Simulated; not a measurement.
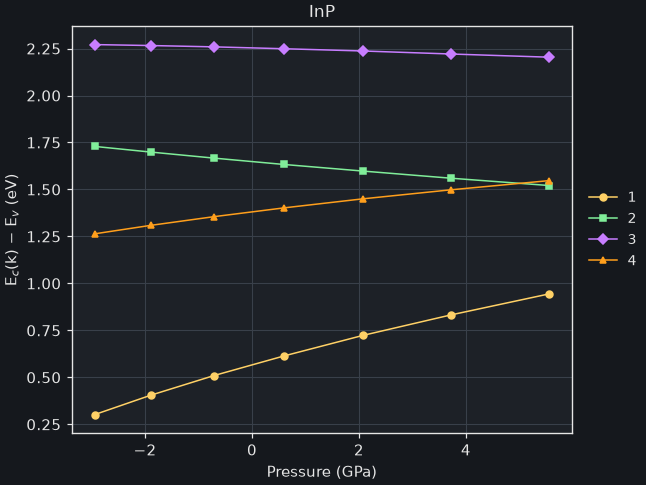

Lowest conduction level at each named k point, counted from the valence-band top at Γ. The curves are numbered.

System: zincblende InP, space group F-43m, 2 atoms in the primitive cell. The cell is scaled uniformly. Method: PBEsol, all-electron LAPW, no spin polarisation, no spin-orbit coupling, 8×8×8 k mesh.

### Which curve belongs to which k point: K, L, X and Γ?

1 is Γ; 2 is X; 3 is K; 4 is L. Γ rises by 0.64 eV, L rises by 0.29 eV, X falls by 0.21 eV and K falls by 0.07 eV.

### Which of these conduction levels is lowest, and does that change?

The lowest is the one at Γ, over the whole range, so among these points the gap stays direct.

Spin-orbit coupling is left out, which matters for In. LDA, GGA and most meta-GGA functionals understate gaps.

Timing: 7 timed runs behind this (inputs of 2 atoms) took 18 to 20 s of wall time each (median 18 s), on one thread of Arm Neoverse N1 or Arm Neoverse V1. The hosts were shared, and the program was a development build.
